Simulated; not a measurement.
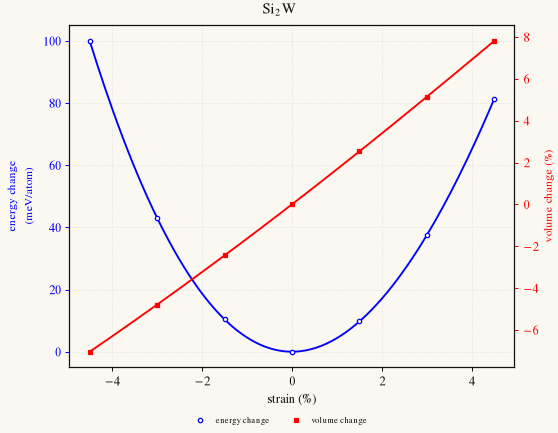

**Figure.** Energy change and volume change against strain for Si₂W, space group I4/mmm (No. 139).

The energy rises on both sides of the starting structure, which is therefore the lowest of these points. The energy change is 99.97 meV/atom at strain −4.5 % and 81.32 meV/atom at 4.5 %; the lowest computed point is at strain 0.0 % (0.00 meV/atom), and no other minimum shows. The volume change rises from −7.04 % at strain −4.5 % to 7.81 % at 4.5 %. The solid is metallic at every point.

Calculation: energy, stress and cell of a relaxed crystal along a series of strains, atoms and what the cell freedom names relaxed within the symmetry; plane waves with PAW datasets, Γ-centred k mesh; energies extrapolated to zero smearing. Level: r2SCAN, no spin polarisation.

wave cutoff 500 eV; k mesh 12×12×6; occupations Gaussian; smearing width 0.1 eV; strain kind biaxial in the ab plane; cell freedom length and tilt of c free.

Cell as given: a = 3.211 Å, b = 3.211 Å, c = 7.805 Å, α = 90.00°, β = 90.00°, γ = 90.00°; 6 atoms.

One of the inputs:
```
crystal:
  lattice:
    - [3.2112931025, 0.0, 0.0]
    - [0.0, 3.2112931025, 0.0]
    - [0.0, 0.0, 7.8046161967]
  atoms:
    - { symbol: Si, position: [0.0, 0.0, 0.3348248948] }
    - { symbol: Si, position: [0.5, 0.5, 0.1651751052] }
    - { symbol: Si, position: [0.5, 0.5, 0.8348248948] }
    - { symbol: Si, position: [0.0, 0.0, 0.6651751052] }
    - { symbol: W, position: [0.0, 0.0, 0.0] }
    - { symbol: W, position: [0.5, 0.5, 0.5] }
basis:
  ecutwfc: 500
kpoints:
  mp_grid: { grid: [12, 12, 6] }
hamiltonian:
  xc: r2scan
scf:
  occupations: { method: gaussian, width: 0.1 }
output:
  forces: true
  stress: true
  eigenvalues: true
```

Run as:
```bash
dft run input.yaml --threads 1 --pin off --max-ram 2560MiB --backend cpu --events-out ev --progress --plain --runs-dir out
```

Wall times with 6 atoms in the input: r2SCAN single point, 14 s; r2SCAN cell relaxation (6 runs), 58 to 74 s each. They ran on one thread of Intel Xeon 6975P-C (Granite Rapids). The times give a sense of scale, and aren't a controlled comparison. The hosts were shared with other jobs. The program was a development build.
